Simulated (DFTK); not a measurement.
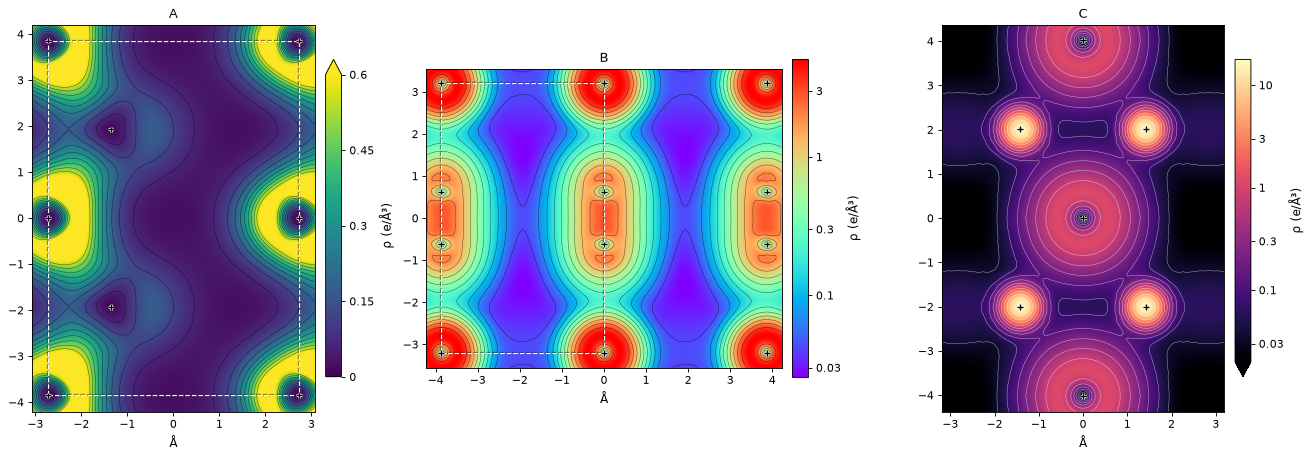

The valence charge density (pseudo) of 3 systems, each on a plane through atoms (crosses mark nuclei in the plane).

Theory: Kohn-Sham DFT of a periodic cell, PBEsol, dojo.nc.sr.PBEsol.v0_4_1.standard.upf in DFTK.

System 1: CaC$_{2}$, the (010) plane of the conventional cell. Space group I4/mmm; a cell that goes back to a database of computed crystals (as listed there, or changed since), not necessarily the ambient phase; not relaxed (largest force 0.8 eV/Å).

```cif
data_structure
_symmetry_space_group_name_H-M 'P 1'
_symmetry_Int_Tables_number 1
_cell_length_a 3.8686
_cell_length_b 3.8686
_cell_length_c 6.4042
_cell_angle_alpha 90.000
_cell_angle_beta 90.000
_cell_angle_gamma 90.000
_cell_volume 95.85
loop_
_atom_site_label
_atom_site_type_symbol
_atom_site_fract_x
_atom_site_fract_y
_atom_site_fract_z
_atom_site_occupancy
Ca1 Ca 0.00000 0.00000 0.00000 1
Ca2 Ca 0.50000 0.50000 0.50000 1
C1 C 0.00000 0.00000 0.40211 1
C2 C 0.50000 0.50000 0.90211 1
C3 C 0.00000 0.00000 0.59789 1
C4 C 0.50000 0.50000 0.09789 1
```

System 2: AlP, the (101) plane of the conventional cell. Space group F-43m.

```xyz
8
Lattice="5.4510 0.0000 0.0000 0.0000 0.0000 -5.4510 0.0000 5.4510 0.0000" Properties=species:S:1:pos:R:3 pbc="T T T"
P     4.0882    1.3627   -4.0882
P     1.3627    4.0882   -4.0882
P     1.3627    1.3627   -1.3627
P     4.0882    4.0882   -1.3627
Al    2.7255    0.0000   -2.7255
Al    0.0000    2.7255   -2.7255
Al    0.0000    0.0000    0.0000
Al    2.7255    2.7255    0.0000
```

System 3: Li$_{2}$S, the (110) plane of the conventional cell. Space group Fm-3m.

Question: Match each panel to its system.

Answer: Panel A is system 2, AlP: the plane holds P and Al. Al–P (2.36 Å): ρ at the midpoint is about 0.52 e/Å³. Panel B is system 1, CaC$_{2}$: the plane holds Ca and C. C–C (1.25 Å): ρ at the midpoint is about 2.8 e/Å³. Panel C is system 3, Li$_{2}$S: the plane holds S and Li. Li–S (2.46 Å): ρ at the midpoint is about 0.29 e/Å³.

Time and hardware: 3 timed runs behind this (PBEsol single point; inputs of 2 to 3 atoms) took 60 s to 9.1 min of wall time each, on one thread of Intel Xeon 6975P-C (Granite Rapids) or Intel Xeon Platinum 8259CL (Skylake/Cascade Lake). Launch command: `julia --threads=1 run.jl`. The hosts were shared, so the times are rough.
